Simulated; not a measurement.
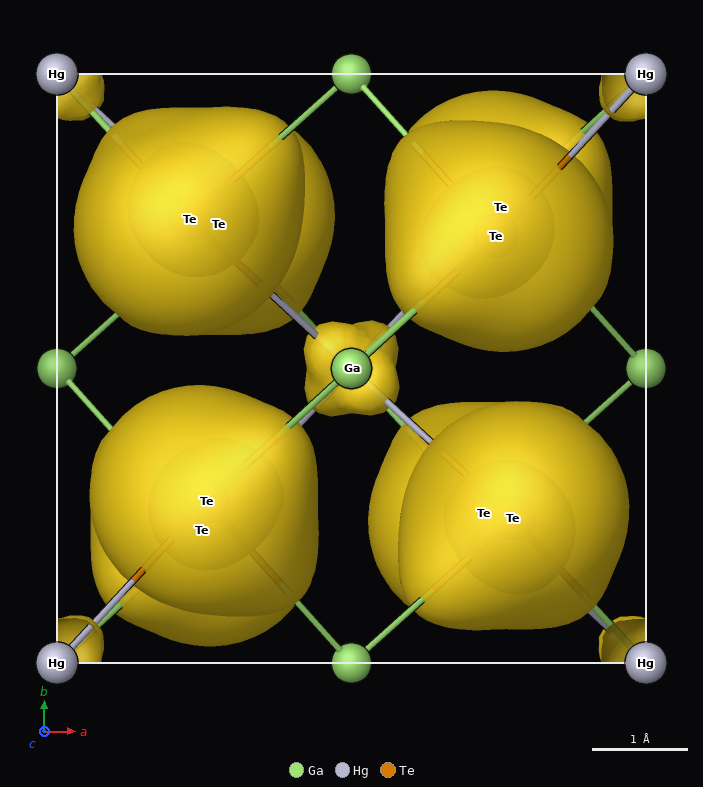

Figure 1: Ga2HgTe4. Density of the Kohn–Sham states from −3.4 to 0.0 eV about the valence-band maximum (the whole upper valence band), scaled to one electron a cell: yellow surface at 0.01 1/Å³, in the conventional cell seen along the c axis.

Space group I-4. Spin-orbit coupling, left out here, splits and shifts the levels of such heavy elements, by tenths of an eV up to several eV. The cell comes from a database of computed structures, not from a measurement.

Level of theory: DFT PBE, scalar-relativistic, plane waves, PAW.

Core electrons are frozen (PAW), so the fields are smoothed inside the atomic spheres.

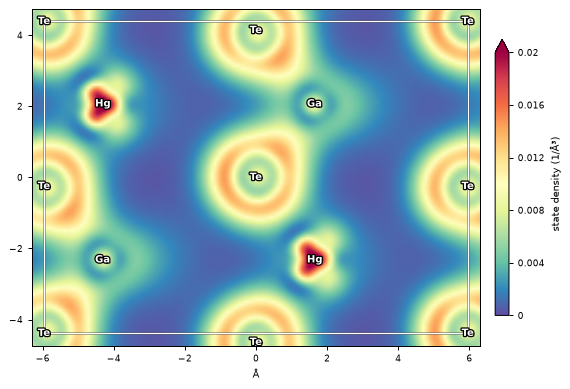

Second picture: a map on the (11̄0) plane of the conventional cell.

**What is the character of these states?**

Löwdin projections on the PAW files' atomic orbitals give Te 5p (80 %) and Ga 4p (15 %).
- In space (atomic cells sized by Bader volumes) the density divides as Te about 80 %, Ga about 10 % and Hg about 10 %.
- The group holds 18 electrons when full, in the cell of the calculation (7 atoms).

Run time: 41 s on 2 threads of Arm Neoverse V1, with other jobs on the host, peak memory 0.83 GiB.
